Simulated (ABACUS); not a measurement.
## A series of single points on NiBi

System: NiBi (4 atoms in the cell).
Method: Kohn-Sham DFT of a periodic cell, PBE, PseudoDojo NC SR 0.4.1 PBE standard, spin-polarised (ABACUS 3.10.1).

The 7 runs differ only in the geometry, by an even scaling of the cell at fixed fractional positions. The structure derives from a Materials Project entry.

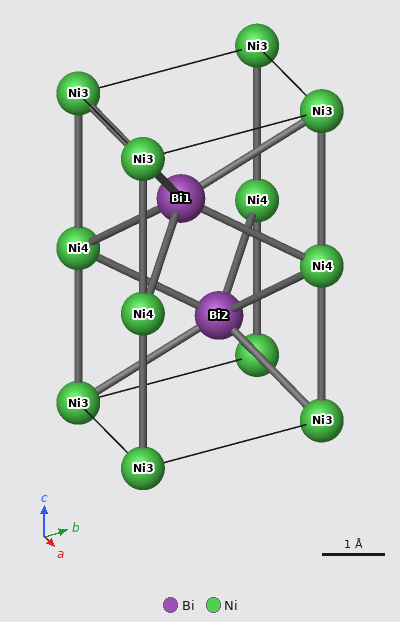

Figure 1. The structure of run 4 (ball-and-stick view of the cell of the calculation, seen slightly off an axis; atoms are numbered from 1 in the order of the input).

## The input of run 4
```
INPUT_PARAMETERS
suffix              NiBi
calculation         scf
basis_type          pw
pseudo_dir          ./
symmetry            1
dft_functional      pbe
ecutwfc             98
pseudo_rcut         10
nspin               2
nbands              41
ks_solver           dav
smearing_method     fd
smearing_sigma      0.00367493
scf_thr             1e-08
scf_nmax            100
mixing_type         broyden
mixing_beta         0.4
cal_force           1
cal_stress          1
kpar                4
```

## File STRU of run 4
```
ATOMIC_SPECIES
Bi 208.9804 Bi.upf
Ni 58.6934 Ni.upf

LATTICE_CONSTANT
1.8897261246

LATTICE_VECTORS
4.1179380196 0.0000000000 0.0000000000
-2.0589690098 3.5662389362 0.0000000000
0.0000000000 0.0000000000 5.2438096600

ATOMIC_POSITIONS
Direct

Bi
0.0
2
0.6666666667 0.3333333333 0.7500000000 1 1 1 mag 0
0.3333333333 0.6666666667 0.2500000000 1 1 1 mag 0

Ni
0.0
2
0.0000000000 0.0000000000 0.0000000000 1 1 1 mag 1
0.0000000000 0.0000000000 0.5000000000 1 1 1 mag 1
```

## File KPT of run 4
```
K_POINTS
0
Gamma
8 8 5 0 0 0
```

Command:
```bash
OMP_NUM_THREADS=1 mpirun -np 4 abacus > log
```

Lattice vectors (Å) and fractional positions of run 4:
```
   4.117938    0.000000    0.000000
  -2.058969    3.566239    0.000000
   0.000000    0.000000    5.243810
Bi  0.666667  0.333333  0.750000
Bi  0.333333  0.666667  0.250000
Ni  0.000000  0.000000  0.000000
Ni  0.000000  0.000000  0.500000
```

Run 6 differs from it as follows:
```diff
-4.1179380196 0.0000000000 0.0000000000
--2.0589690098 3.5662389362 0.0000000000
-0.0000000000 0.0000000000 5.2438096600
+4.1721276289 0.0000000000 0.0000000000
+-2.0860638145 3.6131685145 0.0000000000
+0.0000000000 0.0000000000 5.3128150689
```

## Results, with one run withheld

| run | volume per atom (Å³) | free energy per atom, from the lowest run given (meV) | pressure (GPa) |
| --- | --- | --- | --- |
| 1 | 18.097 | 57.22 | 11.14 |
| 2 | 18.482 | 33.89 | 8.27 |
| 3 | 18.867 | 17.06 | 5.73 |
| 4 | 19.252 | 5.98 | 3.48 |
| 5 | 19.637 | 0.00 | 1.49 |
| 6 | 20.022 | ? | ? |
| 7 | 20.407 | 1.14 | −1.88 |

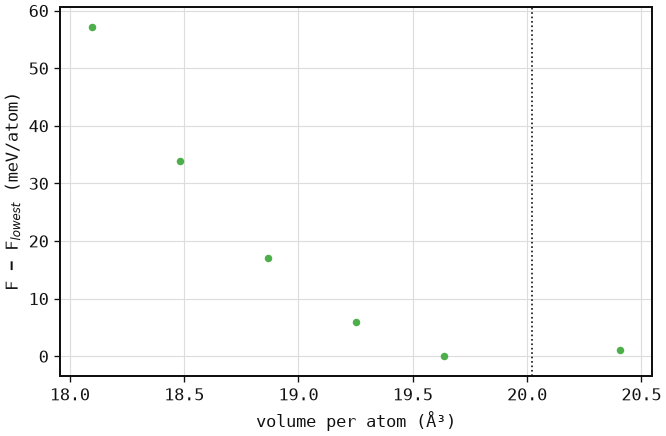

Figure 2. Free energy per atom of the runs given; the dotted line marks run 6.

Fit the runs given and predict run 6.

A cubic polynomial in V^(−2/3) (the Birch–Murnaghan form), fitted to the 6 runs given, misses them by under 0.01 meV per atom. With x = V^(−2/3) − 0.13996 Å⁻², it reads F = 9.7547 + 5588.4 x + 7.0609e+05 x² + 2.9318e+06 x³ (meV per atom). At run 6 it gives −1.44 meV per atom, and the run itself gives −1.45. The slope of the fit gives a pressure −dF/dV of −0.27 GPa there, and the run prints −0.29 GPa. The fit has its minimum at 19.960 Å³ per atom, where V d²F/dV² gives 88.3 GPa. Cell shape and fractional positions are held, so this is the stiffness under even scaling; the relaxed bulk modulus wasn't computed.

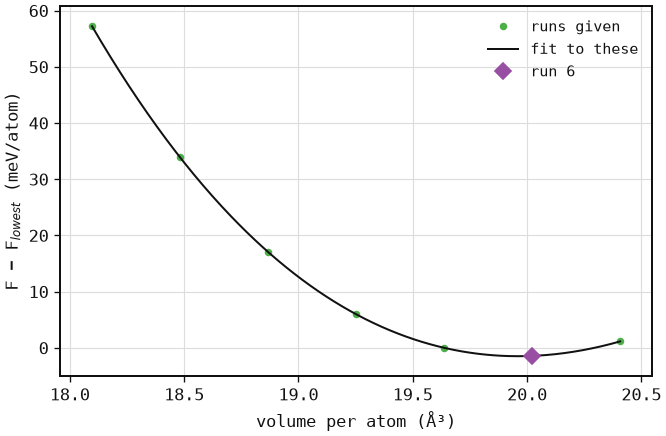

Figure 3. The fit and the withheld run.

## Some lines of the output (run 6)
```
[...]
 E_Fermi        1.0469398683         14.2443476723
 E_Fermi        1.0554807211         14.3605519362
 E_Fermi        1.0510373502         14.3000967732
 E_Fermi        1.0500838826         14.2871241807
 E_Fermi        1.0512422489         14.3028845640
 E_Fermi        1.0510921214         14.3008419741
 E_Fermi        1.0509983578         14.2995662547
 E_Fermi        1.0510145971         14.2997872012
 E_KS(sigma->0) -999.3695244653      -13597.1199402778
 E_Fermi        1.0510234177         14.2999072116
 final etot is -13597.131753 eV
 EFERMI = 14.299907212 eV
 TOTAL-PRESSURE: -2.854975 KBAR
 !FINAL_ETOT_IS -13597.1317525550275604 eV
```

Notes: Spin–orbit coupling is left out, which matters for Bi.

Run times: 7 timed runs behind this (PBE equation of state; inputs of 4 atoms) took 2.6 to 2.8 min of wall time each (median 2.7 min), on 4 MPI ranks of Intel Xeon Platinum 8488C (Sapphire Rapids). The hosts were shared, so the times are rough.
